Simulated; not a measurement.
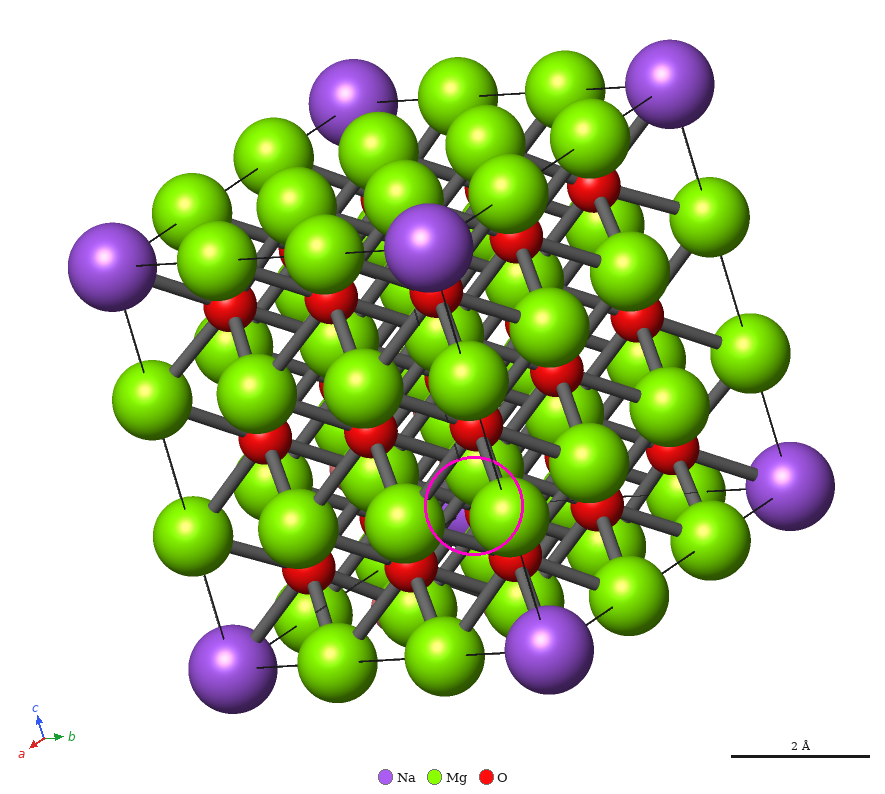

We look at a ball-and-stick model of the crystal slightly off an axis. Thin lines show the simulation cell, with boundary atoms drawn in all their periodic places. The neighbours of the ringed atom that lie outside the box are added in fainter colours.

The composition is NaMg26O27.

What is the coordination of Mg?

Six O in an octahedral arrangement at about 1.9 to 2.0 Å.

Describe the bonded network.

The bonds build a three-dimensional framework.

Origin of the cell: a structure as deposited in the Crystallography Open Database, repeated into a supercell with a point defect put in. The atoms were relaxed in a fixed cell with the program, DFT, PBE, plane-wave PAW, scalar-relativistic, frozen cores.

At this level of theory the cell isn't at rest (compressed, at 31 GPa), so its distances can differ from those at equilibrium, the more so the softer the solid.

The run behind this (54 atoms in its input) took 24 s of wall time on 4 threads of Intel Xeon Platinum 8375C (Ice Lake), with a peak memory of 2.7 GiB. The host was shared, so the time is rough. The program was a development build.
